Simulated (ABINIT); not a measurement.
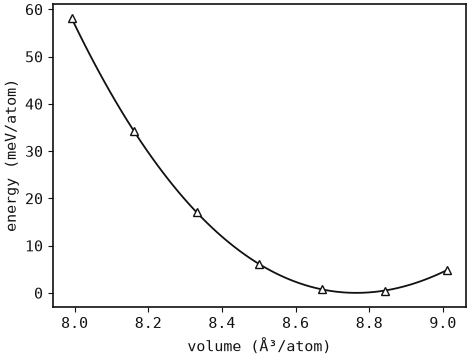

The picture above shows the energy against volume.

Method: plane-wave DFT, no spin polarisation; energies at scaled volumes of the given cell, shape and fractions fixed, counted from the fit's minimum, third-order Birch-Murnaghan fit (ABINIT 10.8.3). Level: PBE.

> For which of these solids was it computed?
A. Al₂O₃, R-3c (No. 167)
B. AlN, F-43m (No. 216)
C. BaO, Fm-3m (No. 225)

A, Al₂O₃: energy from 0.49 meV/atom to 58.15 meV/atom, V0 8.765 Å³/atom, B0 234 GPa. The others give: AlN, energy from 0.11 meV/atom to 50.00 meV/atom, V0 10.67 Å³/atom, B0 193 GPa; BaO, energy from 0.02 meV/atom to 50.10 meV/atom, V0 21.59 Å³/atom, B0 69.3 GPa.

For Al₂O₃, limits of the calculation: pressures at fixed basis lie under the slope of the energies; the atomic fractions, and in a volume scan the shape, are frozen while scaling, which makes layered, chain and framework solids too stiff.

For AlN, limits of the calculation: pressures at fixed basis lie under the slope of the energies.

For BaO, limits of the calculation: pressures at fixed basis lie under the slope of the energies.

Time and hardware: 3 timed runs behind this (PBE equation of state; inputs of 2 to 10 atoms) took 77 s to 23 min of wall time each, on one thread of Arm Neoverse V1 or Arm Neoverse V2. Launch command: `abinit run.abi > log 2>&1`. The hosts were shared with other jobs, which can slow a run.
